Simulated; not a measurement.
```
Co Si
1.0
     4.43800    0.00000    0.00000
     0.00000    4.43800    0.00000
     0.00000    0.00000    4.43800
Co Si
4 4
Direct
  0.14000 0.14000 0.14000
  0.36000 0.86000 0.64000
  0.64000 0.36000 0.86000
  0.86000 0.64000 0.36000
  0.84300 0.84300 0.84300
  0.65700 0.15700 0.34300
  0.34300 0.65700 0.15700
  0.15700 0.34300 0.65700
```

Space group P2₁3; computed pressure about −7 GPa in this cell; computed without spin polarisation.

Computed with DFT PBEsol, scalar-relativistic, plane waves, PAW.

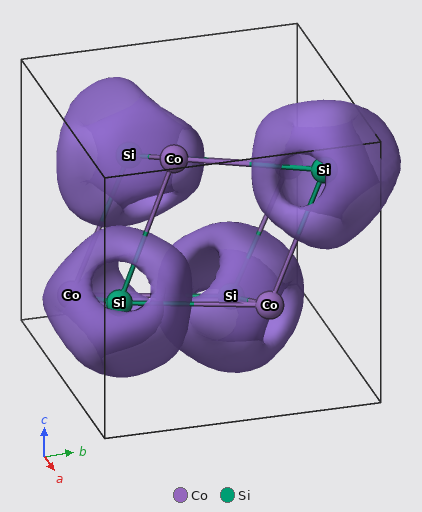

CoSi. Isosurface of the electron localisation function at 0.55 (purple), seen at an oblique angle. Core shells and regions of very low density are left out. Sticks mark near contacts.

Core electrons are frozen (PAW), and the valence fields are smoothed inside the atomic spheres.

> Describe the localisation domains.

The surface consists of four regions wrapped around Si (the valence shell of each), counted in one cell of 8 atoms. Any copies at cell faces, edges or corners count once.

Values along some short contacts:
Co–Si (2.28 Å): the ELF peaks at about 0.65 in the valence shell of Si, 0.9 Å from its nucleus, and is about 0.45 at the midpoint. Co–Si (2.33 Å): the ELF peaks at about 0.70 in the valence shell of Si, 0.9 Å from its nucleus, and is about 0.45 at the midpoint.

The PBEsol single point behind this (8 atoms in its input) took 18 s of wall time on 2 threads of Arm Neoverse V1, with a peak memory of 0.43 GiB. Command: `dft run input.yaml --threads 2 --pin off --max-ram 5120MiB --backend cpu --events-out ev --progress --plain --runs-dir out`. The host was shared, so the time is rough. The program was a development build.
